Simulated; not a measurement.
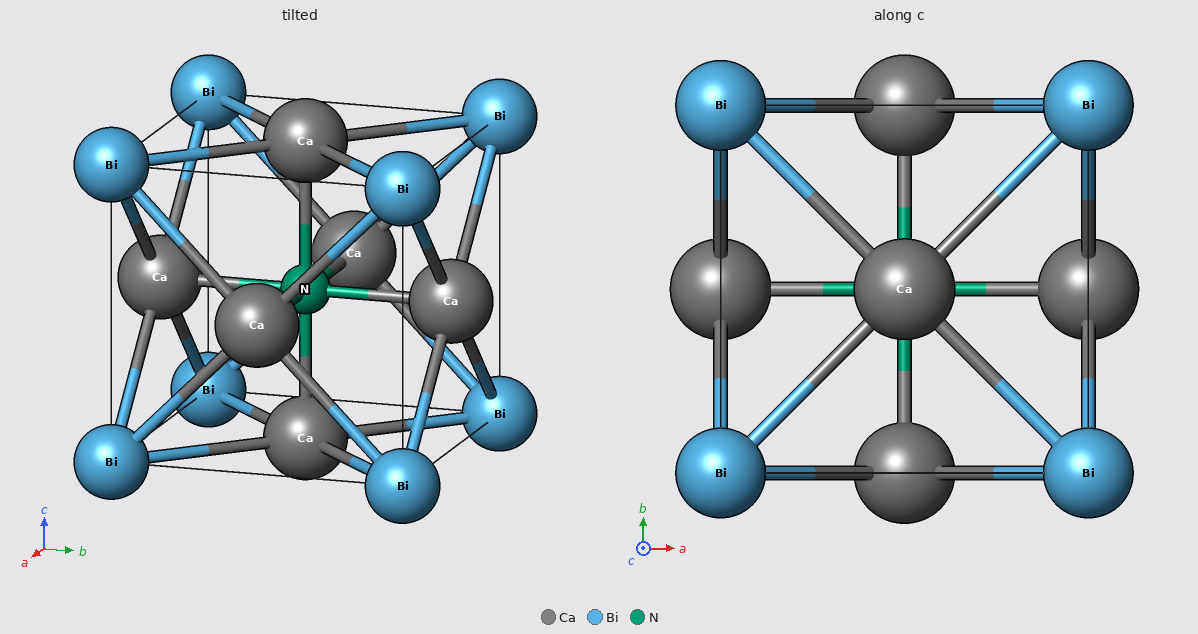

Crystal structure, ball-and-stick style, seen slightly off an axis and along the c axis. One conventional unit cell is framed, with atoms on its boundary repeated.

Edges and angles: a = 4.89 Å, b = 4.89 Å, c = 4.89 Å, α = 90.00°, β = 90.00°, γ = 90.00°.

**What composition does the cell have?**

Ca3BiN. The cell holds 3 Ca, 1 Bi, 1 N, counting shared atoms by their share.

**State the space group and its number.**

Pm-3m (No. 221), with Ca on 3c, Bi on 1a and N on 1b.

**Structure type?**

Cubic antiperovskite.

**What is the coordination of N?**

Each N has six Ca in an octahedral arrangement at about 2.4 Å.

**Is the bonded network molecular, chain-like, layered or three-dimensional?**

The bonds build a three-dimensional framework.

Provenance: a structure listed in the Materials Project. Earlier steps of the study may have refined or changed the cell and positions. It was the input of a calculation with the program.

Timing: the PBEsol single point behind this (5 atoms in its input) took 1.6 s on 4 threads of Arm Neoverse N1, with a peak memory of 0.39 GiB. The host was shared, so the time is rough. The program was a development build.
